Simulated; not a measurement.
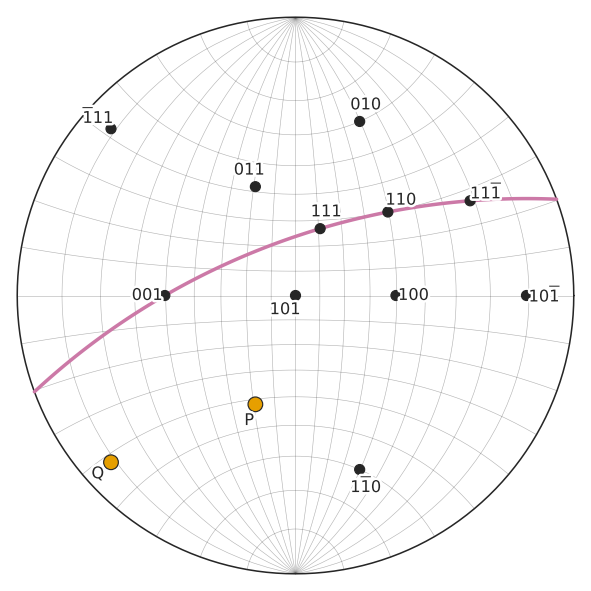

Crystal: SrAl2H2, the geometry relaxed with DFT, PAW plane waves, pbe. Stereographic projection of plane normals (upper hemisphere) centred on (1 0 1). Symmetry computed with spglib at a tolerance of 0.002 Å; standard conventional cell.

a = 4.522 Å, b = 4.522 Å, c = 4.718 Å, α = 90.00°, β = 90.00°, γ = 120.00°.

> Index the poles marked P, Q.

P is (1 −1 1), in four indices (1 −1 0 1), 45.3° from the centre; Q is (0 −1 1), in four indices (0 −1 1 1), 83.6° from the centre.

> Which zone does the coloured great circle trace?

The zone [1 −1 0]: its poles satisfy h − k = 0.

> What is the angle between the normals of (0 1 0) and (1 −1 0), and what are their d_hkl = 1/|g|?

120.0°; d = 3.916 Å and 3.916 Å.

Time and hardware: the run behind this (5 atoms in its input) took 36 s on 2 threads (processor not recorded). The program was a development build.
